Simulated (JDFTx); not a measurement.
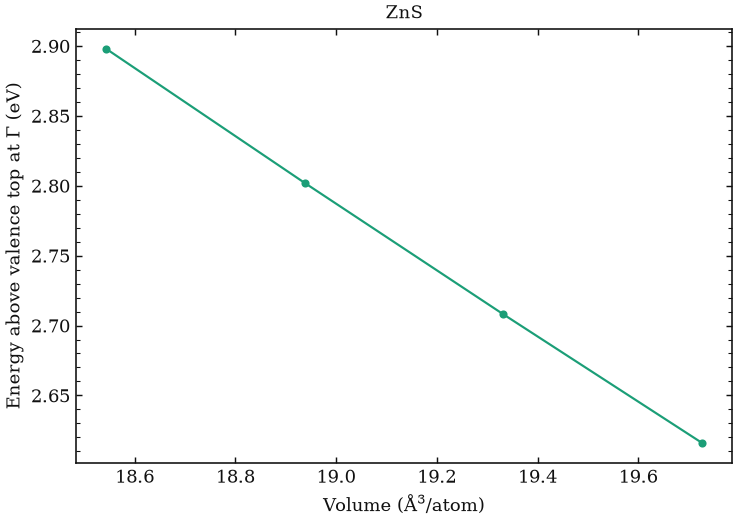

Lowest conduction level at Γ, counted from the valence-band top at Γ.

System: zincblende ZnS, space group F-43m (No. 216), 2 atoms in the primitive cell. The cell is scaled uniformly. Level of theory: r2SCAN, SG15-PBE-1.2 with smoothed tails, no spin polarisation, no spin-orbit coupling, 7×7×7 k mesh, 1361 eV cutoff, Fermi-Dirac smearing of 0.05 eV; code JDFTx 1.7.0 (patched build).

### How does this level move from 18.54 Å³/atom to 19.73 Å³/atom?

Γ falls by 0.28 eV.

### What is the deformation potential dE/d ln V?

A straight line against ln V has a slope of −4.6 eV at Γ.

The values:
| volume | Γ (eV) |
| --- | --- |
| 18.54 Å³/atom | 2.90 |
| 18.94 Å³/atom | 2.80 |
| 19.33 Å³/atom | 2.71 |
| 19.73 Å³/atom | 2.62 |

The potentials were made for another functional. LDA, GGA and most meta-GGA functionals understate gaps.

Timing: 4 timed runs behind this (r2SCAN equation of state; inputs of 2 atoms) took 11 to 17 min of wall time each, on one thread of Arm Neoverse V2. Launch command: `jdftx -c 1 -i ZnS.in -o ZnS.out`. The hosts were shared, so the times are rough.
